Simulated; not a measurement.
NiSi: band-structure calculation (part 1 of 2)

System: NiSi (Pnma, 8 atoms in the cell).
Method: DFT r2SCAN, scalar-relativistic, plane waves, PAW, spin-polarised.

The structure derives from an entry of the Crystallography Open Database. Figures and captions count atoms from 1; the log counts them from 0 in places.

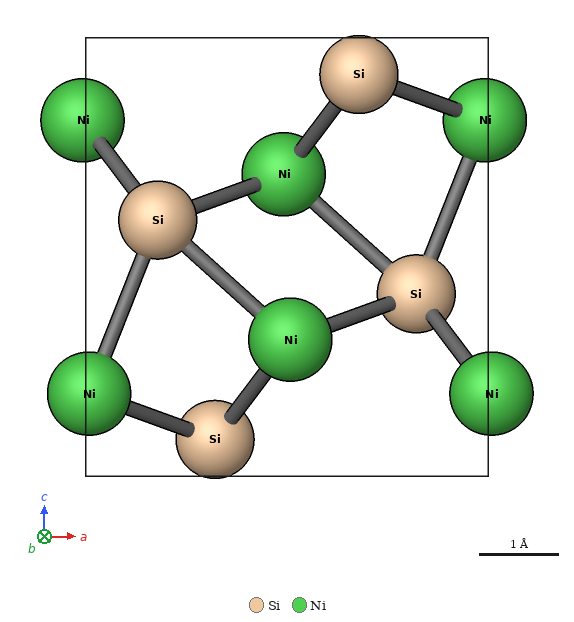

Figure 1. The structure (ball-and-stick view of the cell of the calculation, along the b axis). An atom can appear more than once, as a periodic image. Near neighbours in the periodic cell (some may lie outside the picture): Si has 6 Ni at 2.29 to 2.41 Å; Ni has 6 Si at 2.29 to 2.41 Å.

**Input file**
```yaml
crystal:
  lattice:
    - [5.1540864214, 0.0, 0.0]
    - [0.0, 3.3754899881, 0.0]
    - [0.0, 0.0, 5.6197139615]
  atoms:
    - { symbol: Si, position: [0.3212470393, 0.75, 0.0840781272] }
    - { symbol: Si, position: [0.1787529607, 0.25, 0.5840781272] }
    - { symbol: Si, position: [0.8212470393, 0.75, 0.4159218728] }
    - { symbol: Si, position: [0.6787529607, 0.25, 0.9159218728] }
    - { symbol: Ni, position: [0.0082175891, 0.25, 0.1884869317], spin: 2.0 }
    - { symbol: Ni, position: [0.4917824109, 0.75, 0.6884869317], spin: 2.0 }
    - { symbol: Ni, position: [0.5082175891, 0.25, 0.3115130683], spin: 2.0 }
    - { symbol: Ni, position: [0.9917824109, 0.75, 0.8115130683], spin: 2.0 }
basis:
  ecutwfc: 500
kpoints:
  mp_grid: { grid: [8, 10, 6] }
  band_path:
    path:
      - [[0.0, 0.0, 0.0], [0.5, 0.0, 0.0], [0.5, 0.5, 0.0], [0.0, 0.5, 0.0], [0.0, 0.0, 0.0], [0.0, 0.0, 0.5], [0.5, 0.0, 0.5], [0.5, 0.5, 0.5], [0.0, 0.5, 0.5], [0.0, 0.0, 0.5]]
      - [[0.5, 0.0, 0.0], [0.5, 0.0, 0.5]]
      - [[0.0, 0.5, 0.0], [0.0, 0.5, 0.5]]
      - [[0.5, 0.5, 0.0], [0.5, 0.5, 0.5]]
    npoints: 14
hamiltonian:
  xc: r2scan
scf:
  occupations: { method: gaussian, width: 0.1 }
  n_extra_bands: 20
output:
  forces: true
  stress: true
  eigenvalues: true
  populations: true
  dos: { projected: true, de: 0.02, nscf_kmesh: { grid: [12, 15, 9] } }
  bader: true
  write_density: true
  write_potential: true
  elf: true
  volumetric_format: npy
magnetization:
  spin_polarized: true
```

Run as:
```bash
dft run input.yaml --threads 2 --pin off --max-ram 5120MiB --backend cpu --events-out ev --progress --plain --runs-dir out
```

**What the program printed**
```
scf.n_extra_bands = 20 over 44 filled bands (N_el = 88.0): the run solves 64 bands
Engine: dft, x86_64-unknown-linux-gnu
Pseudopotentials: kind: paw
Pseudopotential: Si, paw, valence charge 4, recommended cutoff 500 eV (meta_gga), Si.paw
Pseudopotential: Ni, paw, valence charge 18, recommended cutoff 500 eV (meta_gga), Ni.paw
Functional definition: r2SCAN
  parameter k0 = 0.174
  parameter k1 = 0.065
  parameter a1 = 4.9479
  exchange = r2scan_x(k0 = k0, k1 = k1, a1 = a1)
  correlation = r2scan_c
Crystal: 8 atoms, lattice volume = 97.769 Å³
Basis set: ecut = 500 eV, 2491 PW (Γ), exchange–correlation on 160×100×180 points (64 copies of the dense FFT grid, shifted against one another)
Bands: 64, of which v1, the nominal top of the filled ones, is band 44 counted from 1 (43 counted from 0)
Symmetry: 8 space group operations
Space group: Pnma (ITA 62), of the structure as read, at distance tolerance 4.6e-5 Å
Magnetic group: BNS 62.441 (UNI 539), of the structure as read, at distance tolerance 4.6e-5 Å
k-points: 120 of 480
Non-local potential: Si, projectors of the file, l = 0: 2, l = 1: 2, l = 2: 2
Non-local potential: Ni, projectors of the file, l = 0: 3, l = 1: 2, l = 2: 3, l = 3: 1
PAW form: soft (Blöchl's): semilocal exchange-correlation on the pseudo side does not see the compensation charge
PAW frozen core: Si, regenerated for the run's functional (the file was generated under x = pbe(κ = 0.804, μ = 0.2195149727645171), c = pbe(β = 0.06672455060314922))
PAW frozen core: Ni, regenerated for the run's functional (the file was generated under x = pbe(κ = 0.804, μ = 0.2195149727645171), c = pbe(β = 0.06672455060314922))
PAW one-centre angular grid: Si, 302 points (default); XC on 160 Gauss nodes
PAW one-centre angular grid: Ni, 590 points (default); XC on 160 Gauss nodes
Initial density: superposition of atomic densities (chi_scale 0.1, normalization cell)
Starting moments: Σ|m| = 8 μB on 4 of 8 sites
Initial wavefunctions: pseudopotential atomic-orbital guess
Functional: x = r2scan, c = r2scan; τ floored in thin density (d = 2e-4 eV/Å³)
SCF iter   1: F=—  HF=-25930.248867 eV  |F-HF|=—  |Δ(HF+E_count)|=         —  Δρ=9.66e-2 (↑9.66e-2 ↓5.00e-2)  dr2=2.75e0  dr2_τ=8.08e-2  dr2_m=4.26e0  M=3.413 μB ∫|m|=5.361 μB  β_m=0.52  ethr=3.10e-3  ⟨swp⟩=5.9  Hψ=61064  notcnv=0  defer=608
Mixer restart at iter 1: flushing history
preconditioner: auto → Kerker (q_TF=auto, 2.681 Å⁻¹)  [metal: Δε(μ)=0.005 eV  Ē_g=10.821 eV  σ=0.100 eV  W_gap=0.03  n_scr=34 (ndim 8)  ℏωp=28.1 eV  f_vac=0.000  D(μ)=6.32/eV (n_scr^D=68)]
spin=Collinear: Kerker preconditioning applied to the charge; magnetization (m = ρ↑ − ρ↓) channel mixes plain (no charge-response kernel on spin).
SCF iter   2: F=—  HF=-25931.238405 eV  |F-HF|=—  |Δ(HF+E_count)|=   9.90e-1  Δρ=7.43e-2 (↑4.36e-2 ↓7.43e-2)  dr2=1.58e0  dr2_τ=1.88e-2  dr2_m=2.88e0  M=2.403 μB ∫|m|=4.529 μB  β_m=0.52  ethr=3.10e-3  ⟨swp⟩=2.9  Hψ=27501  notcnv=0  defer=2987  κ⁻¹=1.0e0(r=1)
SCF iter   3: F=—  HF=-25933.759938 eV  |F-HF|=—  |Δ(HF+E_count)|=    2.52e0  Δρ=6.08e-2 (↑3.30e-2 ↓6.08e-2)  dr2=1.46e0  dr2_τ=8.47e-3  dr2_m=1.80e0  M=2.064 μB ∫|m|=4.124 μB  β_m=0.30  ethr=1.79e-3  ⟨swp⟩=2.1  Hψ=17151  notcnv=0  defer=2987  κ⁻¹=2.9e-2(r=2)
SCF iter   4: F=—  HF=-25939.684882 eV  |F-HF|=—  |Δ(HF+E_count)|=    5.92e0  Δρ=2.49e-2 (↑1.07e-2 ↓2.49e-2)  dr2=9.59e-1  dr2_τ=1.11e-3  dr2_m=1.92e-1  M=0.918 μB ∫|m|=2.469 μB  β_m=0.30  ethr=1.66e-3  ⟨swp⟩=3.1  Hψ=26797  notcnv=0  defer=3080  κ⁻¹=1.7e-3(r=3)
SCF iter   5: F=—  HF=-25940.808162 eV  |F-HF|=—  |Δ(HF+E_count)|=    1.12e0  Δρ=1.72e-2 (↑1.24e-2 ↓1.72e-2)  dr2=2.98e-1  dr2_τ=2.11e-3  dr2_m=1.54e-1  M=0.372 μB ∫|m|=1.384 μB  β_m=0.55  ethr=1.09e-3  ⟨swp⟩=2.4  Hψ=21608  notcnv=0  defer=3083  κ⁻¹=8.6e-4(r=4)
SCF iter   6: F=—  HF=-25940.341831 eV  |F-HF|=—  |Δ(HF+E_count)|=         —  Δρ=2.02e-2 (↑6.57e-3 ↓2.02e-2)  dr2=2.19e-1  dr2_τ=1.28e-3  dr2_m=8.51e-2  M=0.005 μB ∫|m|=0.282 μB  β_m=0.30  ethr=3.39e-4  ⟨swp⟩=2.5  Hψ=28918  notcnv=0  defer=3093
Mixer restart at iter 6: flushing history
SCF iter   7: F=—  HF=-25940.726927 eV  |F-HF|=—  |Δ(HF+E_count)|=   3.85e-1  Δρ=1.39e-2 (↑4.55e-3 ↓1.39e-2)  dr2=1.25e-1  dr2_τ=8.23e-4  dr2_m=3.95e-2  M=0.011 μB ∫|m|=0.247 μB  β_m=0.30  ethr=2.49e-4  ⟨swp⟩=2.8  Hψ=23364  notcnv=0  defer=3095  κ⁻¹=1.0e0(r=1)
SCF iter   8: F=—  HF=-25941.209594 eV  |F-HF|=—  |Δ(HF+E_count)|=   4.83e-1  Δρ=5.76e-3 (↑5.76e-3 ↓3.27e-3)  dr2=8.72e-2  dr2_τ=5.92e-5  dr2_m=2.32e-3  M=0.017 μB ∫|m|=0.119 μB  β_m=0.30  ethr=1.42e-4  ⟨swp⟩=3.0  Hψ=27775  notcnv=0  defer=3095  κ⁻¹=5.0e-2(r=2)
SCF iter   9: F=—  HF=-25941.180012 eV  |F-HF|=—  |Δ(HF+E_count)|=   2.96e-2  Δρ=6.31e-3 (↑6.31e-3 ↓5.24e-3)  dr2=1.24e-1  dr2_τ=7.33e-5  dr2_m=1.50e-3  M=0.018 μB ∫|m|=0.147 μB  β_m=0.33  ethr=9.91e-5  ⟨swp⟩=2.0  Hψ=18319  notcnv=0  defer=3088  κ⁻¹=2.8e-3(r=3)
SCF iter  10: F=—  HF=-25941.201910 eV  |F-HF|=—  |Δ(HF+E_count)|=   2.19e-2  Δρ=1.91e-3 (↑1.91e-3 ↓1.69e-3)  dr2=6.91e-3  dr2_τ=1.39e-5  dr2_m=1.01e-4  M=0.002 μB ∫|m|=0.029 μB  β_m=0.30  ethr=9.91e-5  ⟨swp⟩=2.0  Hψ=23951  notcnv=0  defer=3101  κ⁻¹=3.9e-5(r=4)
SCF iter  11: F=—  HF=-25941.202437 eV  |F-HF|=—  |Δ(HF+E_count)|=   5.27e-4  Δρ=1.51e-3 (↑1.39e-3 ↓1.51e-3)  dr2=4.65e-3  dr2_τ=4.62e-6  dr2_m=3.77e-5  M=0.002 μB ∫|m|=0.026 μB  β_m=0.30  ethr=7.85e-6  ⟨swp⟩=1.0  Hψ=17381  notcnv=0  defer=3100  κ⁻¹=3.9e-5(r=5)
SCF iter  12: F=—  HF=-25941.201151 eV  |F-HF|=—  |Δ(HF+E_count)|=   1.29e-3  Δρ=6.52e-4 (↑6.52e-4 ↓3.32e-4)  dr2=4.40e-4  dr2_τ=1.32e-6  dr2_m=5.98e-5  M=0.003 μB ∫|m|=0.021 μB  β_m=0.30  ethr=5.28e-6  ⟨swp⟩=2.0  Hψ=21558  notcnv=0  defer=3100  κ⁻¹=2.2e-5(r=6)
SCF iter  13: F=—  HF=-25941.202436 eV  |F-HF|=—  |Δ(HF+E_count)|=   1.29e-3  Δρ=3.66e-4 (↑1.42e-4 ↓3.66e-4)  dr2=1.86e-4  dr2_τ=4.65e-7  dr2_m=1.52e-5  M=0.001 μB ∫|m|=0.010 μB  β_m=0.30  ethr=5.00e-7  ⟨swp⟩=2.0  Hψ=22284  notcnv=0  defer=3100  κ⁻¹=1.4e-5(r=7)
SCF iter  14: F=—  HF=-25941.202398 eV  |F-HF|=—  |Δ(HF+E_count)|=   3.88e-5  Δρ=9.76e-5 (↑9.76e-5 ↓7.33e-5)  dr2=2.02e-5  dr2_τ=2.78e-8  dr2_m=2.56e-7  M=0.000 μB ∫|m|=0.002 μB  β_m=0.30  ethr=2.11e-7  ⟨swp⟩=2.0  Hψ=21921  notcnv=0  defer=3100  κ⁻¹=5.2e-7(r=8)
SCF iter  15: F=—  HF=-25941.202393 eV  |F-HF|=—  |Δ(HF+E_count)|=   4.48e-6  Δρ=4.35e-5 (↑4.35e-5 ↓2.94e-5)  dr2=2.89e-6  dr2_τ=6.18e-9  dr2_m=1.12e-7  M=0.000 μB ∫|m|=0.001 μB  β_m=0.30  ethr=2.30e-8  ⟨swp⟩=1.2  Hψ=15449  notcnv=0  defer=3100  κ⁻¹=2.5e-7(r=8)
SCF iter  16: F=—  HF=-25941.202392 eV  |F-HF|=—  |Δ(HF+E_count)|=   9.64e-7  Δρ=3.49e-5 (↑3.49e-5 ↓2.95e-5)  dr2=2.72e-6  dr2_τ=2.22e-9  dr2_m=1.70e-8  M=0.000 μB ∫|m|=0.001 μB  β_m=0.30  ethr=3.29e-9  ⟨swp⟩=2.4  Hψ=23726  notcnv=0  defer=3100  κ⁻¹=5.6e-8(r=8)
SCF iter  17: F=—  HF=-25941.202392 eV  |F-HF|=—  |Δ(HF+E_count)|=   2.31e-7  Δρ=1.51e-5 (↑1.40e-5 ↓1.51e-5)  dr2=4.42e-7  dr2_τ=6.94e-10  dr2_m=2.50e-9  M=0.000 μB ∫|m|=0.000 μB  β_m=0.30  ethr=3.09e-9  ⟨swp⟩=2.3  Hψ=21442  notcnv=0  defer=3100  κ⁻¹=1.2e-8(r=8)
SCF iter  18: F=—  HF=-25941.202392 eV  |F-HF|=—  |Δ(HF+E_count)|=   1.24e-7  Δρ=1.11e-5 (↑1.11e-5 ↓9.55e-6)  dr2=2.80e-7  dr2_τ=1.74e-10  dr2_m=9.28e-10  M=0.000 μB ∫|m|=0.000 μB  β_m=1.00  ethr=5.02e-10  ⟨swp⟩=2.1  Hψ=21671  notcnv=0  defer=3100  κ⁻¹=2.7e-7(r=8)
SCF iter  19: F=—  HF=-25941.202392 eV  |F-HF|=—  |Δ(HF+E_count)|=   8.41e-8  Δρ=1.72e-6 (↑1.72e-6 ↓1.58e-6)  dr2=6.69e-9  dr2_τ=9.44e-12  dr2_m=7.66e-12  M=0.000 μB ∫|m|=0.000 μB  β_m=0.30  ethr=3.18e-10  ⟨swp⟩=2.3  Hψ=21757  notcnv=0  defer=3100  κ⁻¹=5.6e-9(r=8)
SCF iter  20: F=-25941.202392 eV  HF=-25941.202392 eV  |F-HF|=3.81e-9  |Δ(HF+E_count)|=   1.96e-8  Δρ=1.16e-6 (↑1.04e-6 ↓1.16e-6)  dr2=3.70e-9  dr2_τ=4.25e-12  dr2_m=9.67e-12  M=-0.000 μB ∫|m|=0.000 μB  ethr=7.60e-12  ⟨swp⟩=12.6  Hψ=112985  notcnv=0
SCF 1 converged in 20 iterations: F = -25941.202392 eV  dr2 = 3.70e-9
  greatest PAW one-centre occupation: 1.001 electrons in one spin orbital (limit 2), on the Ni atom at site 6 (counted from 0), in its partial waves of l = 1
```

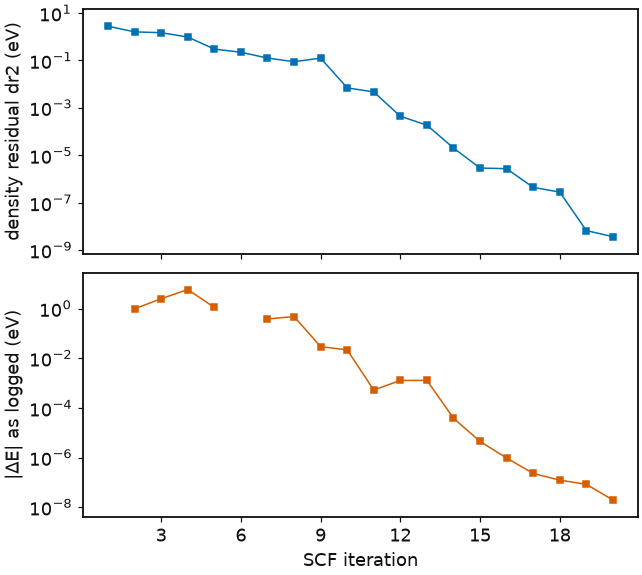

Figure 2. Convergence of the self-consistent field: density residual dr2 and size of the energy change against the SCF iteration. The residual falls almost steadily, with no more than small rises.

```
WARN: the starting moments were not kept: the SCF closed with an absolute magnetisation of 1.1e-5 μB, where they sum to 8 μB in size (4 sites). That is at most 0.1 of that sum. Measured as dr2_m measures the in/out step, that magnetisation stands 2.3e-11 eV from none, at or under the dr2_threshold of 1.0e-7 eV: it is no larger than a step whose dr2_m would equal this threshold. The system may hold no moment; this SCF shows only that its start led to no more than that. To try another start: raise the starting moments (crystal.atoms[].spin, magnetization.per_species, magnetization.initial_magnetization, or on a non-collinear deck that types none of these the spinor_matrix: blocks that start its atoms; where the total moment is fixed, keep their sum and leave initial_magnetization as it is; typed ones take the place of any that the run laid by itself, positive ones on a crystal's lanthanoids without a Hubbard term where scf.initial_density.shell_occupations: [] is typed) or, if the notice of its spin-set hold's release reads "site moments contracting" or "site moments show no strong build", lengthen the hold (scf.mixing.spin_hold: { on: { confirm: 4 } }). Each may lead to a state that holds a moment. A second SCF, from the converged charge density, with the starting moments and any scf.initial_density.shell_occupations laid on it anew, would have followed, and was not run: the deck does not ask for one (magnetization.retry_lost_moments is false, the default). To let it run, set magnetization.retry_lost_moments: true and run the deck again, where that key's refused combinations let it; where memory then withholds it, that run's warning says so.
this state was not tested for a lower state beside it, because the mixer in use, unlike msr1, does not test its closes by its own steps (another_mixer; see scf.mixing.algorithm and scf.lower_state_search)
NSCF: frozen V_eff on 172 k-points
NSCF: frozen V_eff on 280 k-points
SCF converged after 20 iterations
Magnetization: -0.0000 μB (44.0000 up, 44.0000 down)
Absolute magnetization: 0.0000 μB (∫|ρ↑−ρ↓|, with the PAW one-centre terms)
Spin contamination: 0.0000 ħ² per cell (⟨S²⟩ above its minimum at these occupations)
Per-site moments (μB) at R_I (Å): [(1.7153532606694927e-7, 0.9433296094550949), (1.7153532580199387e-7, 0.9433296094550951), (1.715353261062685e-7, 0.9433296094550949), (1.7153532625991267e-7, 0.9433296094550951), (-1.0895980520769553e-6, 0.9433296094550951), (-1.089598052378907e-6, 0.9433296094550949), (-1.0895980521446892e-6, 0.9433296094550951), (-1.0895980523002275e-6, 0.9433296094550949)]
Free energy (F): -25941.202392 eV
Harris-Foulkes:  -25941.202392 eV  (|F-HF|=3.81e-9)
```

The r2SCAN single point behind this (8 atoms in its input) took 13 min of wall time on 2 threads of Intel Xeon at 2.5 GHz (Skylake/Cascade Lake), with a peak memory of 2.1 GiB. The host was shared, so the time is rough. The program was a development build.
